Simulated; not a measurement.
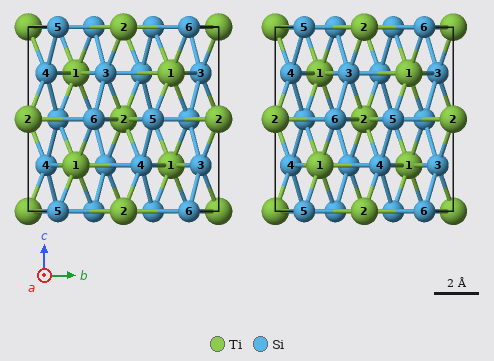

Two geometries of solid TiSi$_{2}$ (set up in Fddd), drawn at one scale. One is the start of a relaxation, the other its converged end. Style: ball-and-stick. Shown: the conventional cell (4 times the calculation's cell), along the a axis. Lengths and directions refer to the drawn axes.

The calculation used Kohn-Sham DFT of a periodic cell, PBEsol, DFT+U, built-in PAW. Set-up: plane-wave cutoff 420 eV; k-point mesh 7 × 7 × 7; occupations fermi-dirac; smearing width 0.05 eV; no spin polarisation; U = 8 eV on Ti d; cell and atoms relaxed; force threshold 0.01 eV/Å; at most 40 steps.

Question: Which one is relaxed?

Answer: The left one is the relaxed one. The run lets cell and atoms move. The largest moves relative to the cell, 0.060 Å, are those of Si3, Si4, Si5 and Si6. Si5 goes along −b. Ti stays in place. Cell: a 4.779 → 4.883 Å (+2.2 %), b 8.235 → 8.805 Å (+6.9 %), c 8.526 → 8.532 Å (+0.1 %). Volume +9.3 %. Near-neighbour distances that change, for instance: Ti1–Si3 2.779 → 3.031 Å, Ti1–Ti2 3.195 → 3.299 Å, Ti1–Si3 (another image) 2.739 → 2.800 Å, Ti1–Si5 2.547 → 2.594 Å. The space group stays Fddd (No. 70). After 6 accepted moves (8 points after the start) the energy has fallen by 0.222 eV per cell of the calculation. Largest force component: 0.23 eV/Å at the start, 0.00052 eV/Å at the end. Pressure: 7.10 GPa at the start and 0.01 GPa at the end. The SCF was repeated twice at an unchanged geometry on a basis and grid sized afresh for the cell, which shifted the energy by 3.3 meV per cell of the calculation at most. The run took 70 s on 2 threads of Arm Neoverse V1 (shared host), peak memory 0.6 GiB.
